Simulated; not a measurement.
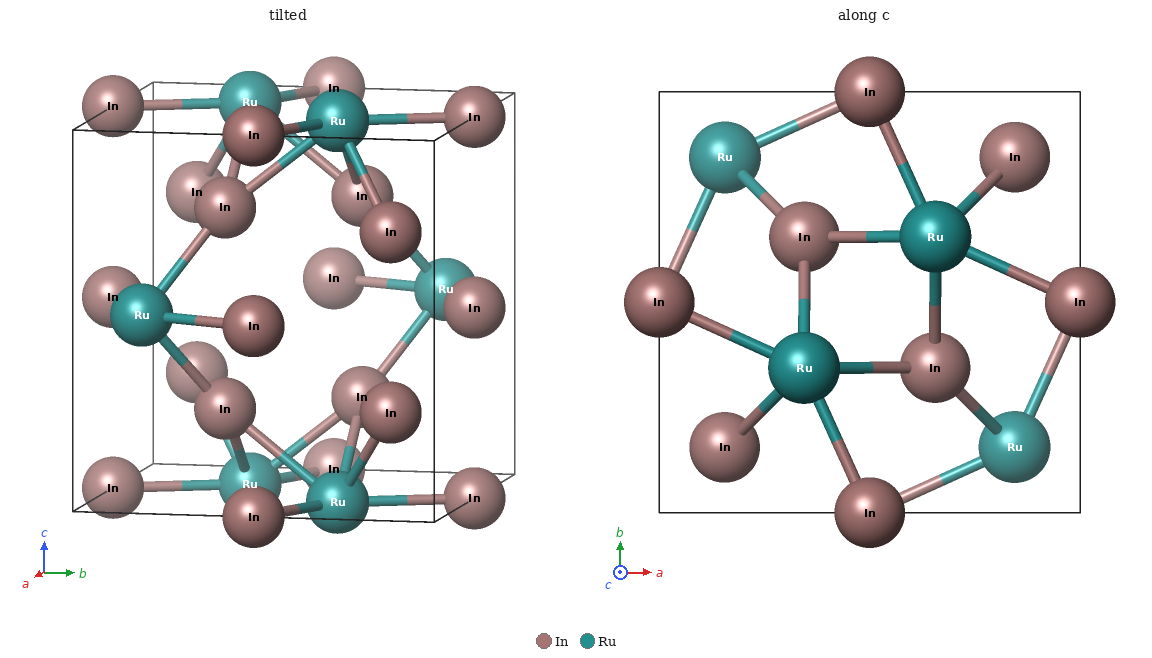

The image is a ball-and-stick drawing of a crystal, viewed slightly off an axis and along the c axis. Atoms at the boundary of the conventional unit cell (the box) are drawn once for each face, edge or corner they touch.

In3Ru, space group P4_2/mnm (No. 136), a = 7.022 Å, b = 7.022 Å, c = 7.299 Å, α = 90.00°, β = 90.00°, γ = 90.00°. Starting structure: a structure listed in the Materials Project. Earlier steps of the study may have refined or changed the cell and positions. The program was used for an electronic-structure calculation on it.

This one geometry was computed with an electronic-structure code (DFT, plane waves, PAW) at five levels of theory: PBE0, PBE with spin-orbit coupling, r2SCAN, HSE06 and PBE. It was relaxed beforehand with r2SCAN.

Question: Which level gives the highest pressure at this volume, and what does that say about its equilibrium volume?

Answer: Highest: PBE with spin-orbit coupling (2.5 GPa) and PBE (2.6 GPa), which points to the largest equilibrium volume. Lowest, with the smallest volume: PBE0 (-0.7 GPa) and HSE06 (-0.6 GPa). Levels within 0.5 GPa of each other can't be told apart.

Question: How does the band gap change with the level of theory?

Answer: PBE with spin-orbit coupling: a gap of 0.24 eV, indirect; PBE: a gap of 0.24 eV, indirect; r2SCAN: a gap of 0.38 eV, indirect; HSE06: a gap of 0.57 eV, indirect; PBE0: a gap of 1.18 eV, indirect.

Question: Collect the results in a table.

Answer:
| level | cutoff (eV) | k-mesh of the run's cell | gap (eV) | pressure (GPa) |
| --- | --- | --- | --- | --- |
| PBE0 | 420 | 2×2×2 | 1.18 | -0.7 |
| PBE with spin-orbit coupling | 420 | 4×4×4 | 0.24 | 2.5 |
| r2SCAN | 500 | 4×4×4 | 0.38 | 0.0 |
| HSE06 | 420 | 2×2×2 | 0.57 | -0.6 |
| PBE | 420 | 4×4×4 | 0.24 | 2.6 |

Gaps are taken on the k-mesh, the band path or extra points of each run.

Timing: 5 timed runs behind this (inputs of 16 atoms) took 4.6 s to 1.8 min of wall time each (median 25 s), on one NVIDIA H100 GPU, with 2 threads of AMD EPYC 7R13 (Zen 3). Among them: r2SCAN single point, 4.6 s; PBE band structure, 25 s; HSE06 single point, 80 s; PBE0 single point, 1.8 min. The times give a sense of scale, and aren't a controlled comparison. The hosts were shared with other jobs. The program was a development build.
